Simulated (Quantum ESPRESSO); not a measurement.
# Nb3Si: 7 runs along one coordinate

System: Nb3Si (Pm-3m, 4 atoms in the cell).
Method: Kohn-Sham DFT of a periodic cell, LDA, GBRV 1.5 LDA, no spin polarisation (Quantum ESPRESSO 7.5).

The 7 runs differ only in the geometry, by an even scaling of the cell at fixed fractional positions. The structure derives from an entry of the Crystallography Open Database.

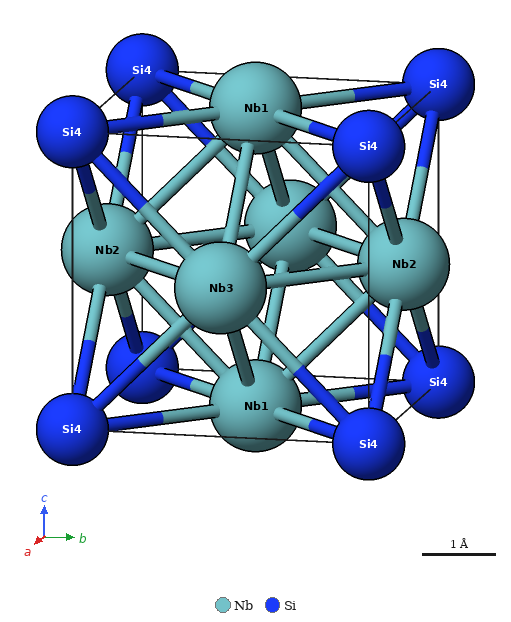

Figure 1. The structure of run 4 (ball-and-stick view of the cell of the calculation, seen slightly off an axis; atoms are numbered from 1 in the order of the input). An atom can appear more than once, as a periodic image.

**Input of run 4**
```
&CONTROL
  calculation = 'scf'
  prefix = 'pwscf'
  outdir = './tmp'
  pseudo_dir = './pseudo'
  tstress = .true.
  disk_io = 'nowf'
/
&SYSTEM
  ibrav = 0
  nat = 4
  ntyp = 2
  ecutwfc = 45
  ecutrho = 360
  nbnd = 30
  occupations = 'smearing'
  smearing = 'fd'
  degauss = 0.00367493
/
&ELECTRONS
  conv_thr = 8d-10
  electron_maxstep = 120
  mixing_beta = 0.5
/
ATOMIC_SPECIES
Nb    92.9064 nb_lda_v1.uspp.F.UPF
Si    28.0850 si_lda_v1.uspp.F.UPF
CELL_PARAMETERS angstrom
   4.2200000000    0.0000000000    0.0000000000
   0.0000000000    4.2200000000    0.0000000000
   0.0000000000    0.0000000000    4.2200000000
ATOMIC_POSITIONS crystal
Nb     0.5000000000    0.5000000000    0.0000000000
Nb     0.5000000000    0.0000000000    0.5000000000
Nb     0.0000000000    0.5000000000    0.5000000000
Si     0.0000000000    0.0000000000    0.0000000000
K_POINTS automatic
6 6 6 0 0 0
```

Command:
```bash
OMP_NUM_THREADS=1 mpirun -n 2 pw.x -nk 2 -in pw.in > pw.out
```

Run 5 differs from it as follows:
```diff
-   4.2200000000    0.0000000000    0.0000000000
-   0.0000000000    4.2200000000    0.0000000000
-   0.0000000000    0.0000000000    4.2200000000
+   4.2479478343    0.0000000000    0.0000000000
+   0.0000000000    4.2479478343    0.0000000000
+   0.0000000000    0.0000000000    4.2479478343
```

**Results, with one run withheld**

```csv
run,volume per atom (Å³),"free energy per atom, from the lowest run given (meV)",pressure (GPa)
1,17.661,0.00,−16.13
2,18.036,40.39,−18.75
3,18.412,86.59,−21.09
4,18.788,138.01,−23.15
5,19.164,?,?
6,19.539,253.84,−26.58
7,19.915,317.33,−27.99
```

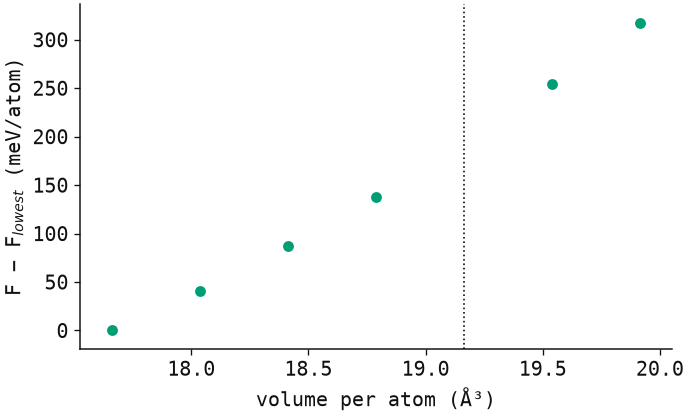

Figure 2. Free energy per atom of the runs given; the dotted line marks run 5.

What should run 5 give?

A cubic polynomial in V^(−2/3) (the Birch–Murnaghan form), fitted to the 6 runs given, misses them by at most 0.04 meV per atom. With x = V^(−2/3) − 0.14195 Å⁻², it reads F = 125.29 − 27682 x + 8.9076e+05 x² + 5.8386e+05 x³ (meV per atom). At run 5 it gives 193.99 meV per atom, and the run itself gives 193.92. The slope of the fit gives a pressure −dF/dV of −24.74 GPa there, and the run prints −24.97 GPa. The two needn't agree exactly: the fit is approximate, and the printed stress carries an error of its own. The fit has no minimum inside this range.

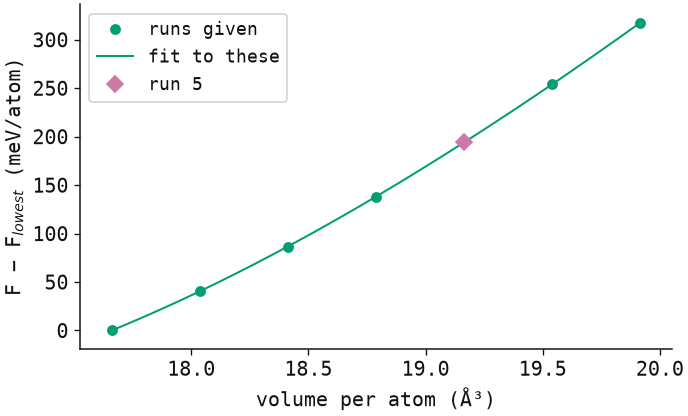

Figure 3. The fit and the withheld run.

**Some lines of the output (run 5)**
```
[...]
     number of k points=    20  Fermi-Dirac smearing, width (Ry)=  0.0037
     total energy              =    -363.81375990 Ry
     total energy              =    -363.88537446 Ry
     total energy              =    -363.90267208 Ry
     total energy              =    -363.90368269 Ry
     total energy              =    -363.90376320 Ry
     total energy              =    -363.90377833 Ry
     total energy              =    -363.90377913 Ry
     total energy              =    -363.90377915 Ry
     the Fermi energy is    14.2229 ev
!    total energy              =    -363.90377915 Ry
     The total energy is F=E-TS. E is the sum of the following terms:
     Computing stress (Cartesian axis) and pressure
          total   stress  (Ry/bohr**3)                   (kbar)     P=     -249.70
```

Time and hardware: 7 timed runs behind this (LDA single point; inputs of 4 atoms) took 18 to 20 s of wall time each (median 19 s), on 2 MPI ranks of Arm Neoverse V1. The hosts were shared with other jobs, which can slow a run.
